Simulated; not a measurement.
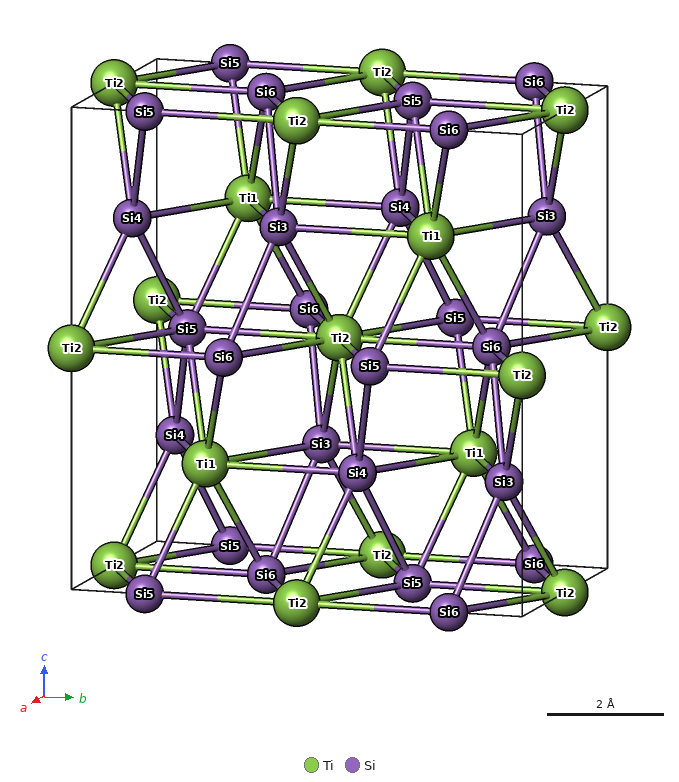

The input geometry of the first run (ball-and-stick view of the cell 4 times as large as that of the calculation, set on its symmetry axes, seen slightly off an axis; atoms are numbered from 1 in the order of the input).

# TiSi₂: one change and its effect

System: TiSi₂ (6 atoms in the cell).
Method of the first run: Kohn-Sham DFT of a periodic cell, PBE with D3(BJ), built-in PAW, no spin polarisation.

The structure derives from a Materials Project entry. Text and figures count atoms from 1; the logs count them from 0 in places.

**Input file, the first run**
```yaml
crystal:
  lattice:
    - [0.0, 4.1175163063, 4.2628978354]
    - [2.3895119538, 0.0, 4.2628978354]
    - [2.3895119538, 4.1175163063, 0.0]
  atoms:
    - { symbol: Ti, position: [0.75, 0.75, 0.75] }
    - { symbol: Ti, position: [0.5, 0.5, 0.5] }
    - { symbol: Si, position: [0.41256561, 0.08743439, 0.41256561] }
    - { symbol: Si, position: [0.08743439, 0.41256561, 0.08743439] }
    - { symbol: Si, position: [0.16256561, 0.83743439, 0.16256561] }
    - { symbol: Si, position: [0.83743439, 0.16256561, 0.83743439] }
hamiltonian:
  xc: pbe
  pseudopotentials: { kind: paw }
  dispersion: d3bj
kpoints:
  mp_grid: { grid: [7, 7, 7] }
scf:
  occupations: { method: fermi_dirac, width: 0.05 }
output:
  forces: true
  stress: true
  eigenvalues: true
relax:
  f_tol: 0.01
  max_steps: 40
  cell: { stress_tol: 0.05 }
```

Command:
```bash
dft run input.yaml --threads 2 --pin off --max-ram 5632MiB --backend cpu --events-out ev --progress --plain --runs-dir out
```

Hardware: 2 threads of Intel Xeon @ 2.70GHz, 189 GiB of memory available, shared host.

**Output, shortened to warnings, some set-up lines, iterations and results (the first run)**
```
Basis set: ecut = 420 eV, 1617 PW (Γ), exchange–correlation on 80×72×64 points (8 copies of the dense FFT grid, shifted against one another)
Symmetry: 8 space group operations
k-points: 64 of 343
Initial density: superposition of atomic densities (neutral atoms: chi_scale 0, normalization atom), corrected by the library's trained network
[...]
SCF iter   1: F=—  HF=-7549.149113 eV  |F-HF|=—  |Δ(HF+E_count)|=         —  Δρ=4.27e-3  dr2=2.20e-2  ethr=1.77e-3  ⟨swp⟩=6.3  Hψ=8378  notcnv=0  defer=2
SCF iter   2: F=—  HF=-7549.146563 eV  |F-HF|=—  |Δ(HF+E_count)|=   2.55e-3  Δρ=1.98e-3  dr2=4.09e-3  ethr=5.50e-5  ⟨swp⟩=2.0  Hψ=2526  notcnv=0  defer=19
SCF iter   3: F=—  HF=-7549.146201 eV  |F-HF|=—  |Δ(HF+E_count)|=   3.62e-4  Δρ=5.63e-4  dr2=3.43e-4  ethr=1.02e-5  ⟨swp⟩=2.6  Hψ=2303  notcnv=0  defer=19
SCF iter   4: F=—  HF=-7549.146151 eV  |F-HF|=—  |Δ(HF+E_count)|=   5.00e-5  Δρ=9.62e-5  dr2=7.78e-6  ethr=8.57e-7  ⟨swp⟩=2.0  Hψ=2324  notcnv=0  defer=19
SCF iter   5: F=—  HF=-7549.146144 eV  |F-HF|=—  |Δ(HF+E_count)|=   7.25e-6  Δρ=1.81e-5  dr2=1.81e-7  ethr=1.94e-8  ⟨swp⟩=2.1  Hψ=2309  notcnv=0  defer=19
[... 47 lines ...]
SCF iter   5: F=-7549.184521 eV  HF=-7549.184521 eV  |F-HF|=0.00e0  |Δ(HF+E_count)|=  1.82e-12  Δρ=1.46e-9  dr2=8.76e-16  ethr=1.00e-12  ⟨swp⟩=1.0  Hψ=1664  notcnv=0
SCF iter   6: F=-7549.184521 eV  HF=-7549.184521 eV  |F-HF|=1.82e-12  |Δ(HF+E_count)|=    0.00e0  Δρ=5.26e-10  dr2=3.02e-16  ethr=1.00e-12  ⟨swp⟩=1.0  Hψ=1664  notcnv=0
SCF iter   7: F=-7549.184521 eV  HF=-7549.184521 eV  |F-HF|=9.09e-13  |Δ(HF+E_count)|=    0.00e0  Δρ=1.52e-10  dr2=2.48e-17  ethr=1.00e-12  ⟨swp⟩=1.0  Hψ=3605  notcnv=0
SCF 7 converged in 7 iterations: F = -7549.184521 eV  dr2 = 2.48e-17
relax step   7: F+E_penalty+E_count = -7549.18452082 eV  Δ(F+E_penalty+E_count) = +2.018e-6 eV  max|allowed force component| = 1.162e-3 eV/Å  Δτ_max = 0.0000 Å  P = -0.003 …
basis re-selected at this cell: Δ(F+E_penalty+E_count) = +2.018e-6 eV, ΔP = -0.000 GPa vs the last step (what re-selecting the basis moved, of the pressure what is left beyond the Pulay correction that the steps carried, after the strain that the cell walked since its last selection, with what the …
SCF converged after 7 iterations
Free energy (F): -7549.184521 eV
Harris-Foulkes:  -7549.184521 eV  (|F-HF|=9.09e-13)
Internal energy: -7549.165089 eV  (E = F + TS)
E sigma→0 (E₀):  -7549.174805 eV
Entropy (-TS):   -0.019432 eV (-3.239 meV/atom)
Fermi energy:    13.096555 eV
--- Per-component energies (eV) ---
  E_band       = -195.063735
  E_kinetic    = 724.625942
  E_local      = -1990.913375  (includes V_loc(G=0)·N_el)
  E_nonlocal   = 117.617860
  E_hartree    = 875.177502
  E_xc         = -425.389939
  E_vxc        = -444.052075  (∫ρ·V_xc dr)
  E_paw        = -4146.707720  (= ΣΔE_a)
  E_vpaw       = -352.697328  (= ΣTr[D̂ρ^β])
  E_aug_tail   = 0.000238  (compensation charges beyond the density's cutoff)
  E_ewald      = -2700.238663
  E_disp       = -3.336933  (pairwise vdW)
  E_smearing   = -0.019432  (= −TS)
  E_closure    = 0.000000  (closes the sum)
  Σ components = -7549.184521   (vs F -7549.184521, Δ=0.00e0)
--- Forces (eV/Å), atoms counted from 1 ---
  atom   1  Ti    -0.00000000     0.00000000    -0.00000000
  atom   2  Ti     0.00000000    -0.00000000     0.00000000
  atom   3  Si    -0.00000000     0.00116175    -0.00000000
  atom   4  Si     0.00000000    -0.00116175    -0.00000000
  atom   5  Si    -0.00000000     0.00116175     0.00000000
  atom   6  Si     0.00000000    -0.00116175     0.00000000
  max |Σ_I F_I| component: 0.00e0 eV/Å
--- Stress (GPa, compression-positive) ---
       -0.000899       0.000000      -0.000000
        0.000000       0.003983       0.000000
       -0.000000       0.000000      -0.011119
  P = ⅓ Tr σ = -0.0027 GPa (-0.027 kbar)
--- Relaxed structure (5 steps of the walk, 5 accepted, 2 SCFs on fresh bases) ---
  F+E_penalty+E_count = -7549.18452082 eV   max|allowed force component| = 1.162e-3 eV/Å   (the final SCF, on the basis selected at the relaxed cell)
  cell:  # Å, volume = 81.3428 Å³
    - [3.559158000130766e-18, 4.0535343528255225, 4.239980245691097]
    - [2.366418669819591, 1.628748155911203e-33, 4.239980245691097]
[...]
```

The second run used a changed input.

**The two runs side by side**

| quantity | the first run | the second run |
| --- | --- | --- |
| outcome | converged | converged |
| free energy per atom (eV) | −1258.1974 | −1257.6537 |
| energy per atom, smearing taken to zero (eV) | −1258.1958 | −1257.6520 |
| gap on the mesh (eV) | 0.00 | 0.00 |
| pressure (GPa) | 0.00 | 0.00 |
| volume per atom (Å³) | 13.56 | 14.17 |
| largest force (eV/Å) | 0.001 | 0.001 |
| SCF iterations | 43 | 32 |
| irreducible k-points | 64 | 64 |
| wall time (shared host) | 36 s | 22 s |

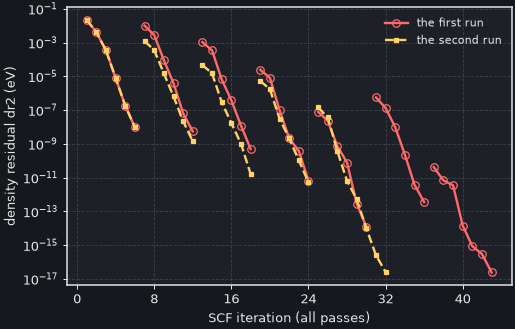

Convergence of the two runs: density residual dr2 against the SCF iteration. A break in a curve parts two SCF passes. The first run takes 43 iterations in all, and the second run takes 32.

What was changed in the input?

The change (lines with − go, lines with + come):
```diff
-  dispersion: d3bj
```

The total energies belong to different models, so their difference says nothing on which is more stable or more accurate. The volume per atom goes from 13.56 to 14.17 Å³. The SCF takes 32 iterations over all geometry steps against 43. On the same kind of shared host the second run took about 0.6 times as long.

**Output, shortened to warnings, some set-up lines, iterations and results (the second run)**
```
Basis set: ecut = 420 eV, 1617 PW (Γ), exchange–correlation on 80×72×64 points (8 copies of the dense FFT grid, shifted against one another)
Symmetry: 8 space group operations
k-points: 64 of 343
Initial density: superposition of atomic densities (neutral atoms: chi_scale 0, normalization atom), corrected by the library's trained network
[...]
SCF iter   1: F=—  HF=-7545.916374 eV  |F-HF|=—  |Δ(HF+E_count)|=         —  Δρ=4.27e-3  dr2=2.20e-2  ethr=1.77e-3  ⟨swp⟩=6.3  Hψ=8378  notcnv=0  defer=2
SCF iter   2: F=—  HF=-7545.913823 eV  |F-HF|=—  |Δ(HF+E_count)|=   2.55e-3  Δρ=1.98e-3  dr2=4.09e-3  ethr=5.50e-5  ⟨swp⟩=2.0  Hψ=2526  notcnv=0  defer=19
SCF iter   3: F=—  HF=-7545.913462 eV  |F-HF|=—  |Δ(HF+E_count)|=   3.62e-4  Δρ=5.63e-4  dr2=3.43e-4  ethr=1.02e-5  ⟨swp⟩=2.6  Hψ=2303  notcnv=0  defer=19
SCF iter   4: F=—  HF=-7545.913412 eV  |F-HF|=—  |Δ(HF+E_count)|=   5.00e-5  Δρ=9.62e-5  dr2=7.78e-6  ethr=8.57e-7  ⟨swp⟩=2.0  Hψ=2324  notcnv=0  defer=19
SCF iter   5: F=—  HF=-7545.913404 eV  |F-HF|=—  |Δ(HF+E_count)|=   7.25e-6  Δρ=1.81e-5  dr2=1.81e-7  ethr=1.94e-8  ⟨swp⟩=2.1  Hψ=2309  notcnv=0  defer=19
[... 32 lines ...]
SCF iter   6: F=-7545.922070 eV  HF=-7545.922070 eV  |F-HF|=9.09e-13  |Δ(HF+E_count)|=  9.09e-13  Δρ=4.24e-9  dr2=1.03e-14  ethr=1.00e-12  ⟨swp⟩=1.0  Hψ=1664  notcnv=0
SCF iter   7: F=-7545.922070 eV  HF=-7545.922070 eV  |F-HF|=1.82e-12  |Δ(HF+E_count)|=  9.09e-13  Δρ=6.55e-10  dr2=2.60e-16  ethr=1.00e-12  ⟨swp⟩=1.0  Hψ=1664  notcnv=0
SCF iter   8: F=-7545.922070 eV  HF=-7545.922070 eV  |F-HF|=2.73e-12  |Δ(HF+E_count)|=  9.09e-13  Δρ=1.76e-10  dr2=2.58e-17  ethr=1.00e-12  ⟨swp⟩=1.0  Hψ=3595  notcnv=0
SCF 5 converged in 8 iterations: F = -7545.922070 eV  dr2 = 2.58e-17
relax step   5: F+E_penalty+E_count = -7545.92206952 eV  Δ(F+E_penalty+E_count) = -2.104e-4 eV  max|allowed force component| = 1.209e-3 eV/Å  Δτ_max = 0.0000 Å  P = +0.002 …
basis re-selected at this cell: Δ(F+E_penalty+E_count) = -2.104e-4 eV, ΔP = +0.003 GPa vs the last step (what re-selecting the basis moved, of the pressure what is left beyond the Pulay correction that the steps carried, after the strain that the cell walked since its last selection, with what the …
SCF converged after 8 iterations
Free energy (F): -7545.922070 eV
Harris-Foulkes:  -7545.922070 eV  (|F-HF|=2.73e-12)
Internal energy: -7545.901827 eV  (E = F + TS)
E sigma→0 (E₀):  -7545.911948 eV
Entropy (-TS):   -0.020243 eV (-3.374 meV/atom)
Fermi energy:    12.447406 eV
--- Per-component energies (eV) ---
  E_band       = -221.045270
  E_kinetic    = 717.991021
  E_local      = -2038.669812  (includes V_loc(G=0)·N_el)
  E_nonlocal   = 116.785561
  E_hartree    = 887.689961
  E_xc         = -422.903500
  E_vxc        = -440.738699  (∫ρ·V_xc dr)
  E_paw        = -4145.994432  (= ΣΔE_a)
  E_vpaw       = -351.793526  (= ΣTr[D̂ρ^β])
  E_aug_tail   = 0.000263  (compensation charges beyond the density's cutoff)
  E_ewald      = -2660.800890
  E_smearing   = -0.020243  (= −TS)
  E_closure    = -0.000000  (closes the sum)
  Σ components = -7545.922070   (vs F -7545.922070, Δ=0.00e0)
--- Forces (eV/Å), atoms counted from 1 ---
  atom   1  Ti    -0.00000000     0.00000000    -0.00000000
  atom   2  Ti     0.00000000     0.00000000     0.00000000
  atom   3  Si     0.00000000     0.00120900    -0.00000000
  atom   4  Si     0.00000000    -0.00120900    -0.00000000
  atom   5  Si     0.00000000     0.00120900     0.00000000
  atom   6  Si     0.00000000    -0.00120900     0.00000000
  max |Σ_I F_I| component: 0.00e0 eV/Å
--- Stress (GPa, compression-positive) ---
        0.006996       0.000000      -0.000000
        0.000000       0.003822       0.000000
       -0.000000       0.000000      -0.004121
  P = ⅓ Tr σ = 0.0022 GPa (0.022 kbar)
--- Relaxed structure (4 steps of the walk, 4 accepted, 1 SCFs on fresh bases) ---
  F+E_penalty+E_count = -7545.92206952 eV   max|allowed force component| = 1.209e-3 eV/Å   (the final SCF, on the basis selected at the relaxed cell)
  cell:  # Å, volume = 84.9988 Å³
    - [-2.7790436264527464e-18, 4.123664533996865, 4.289015216962718]
    - [2.402934246399964, -5.773789120283521e-34, 4.289015216962718]
    - [2.402934246399964, 4.123664533996865, -1.5577567706164547e-18]
  atoms:
[...]
```
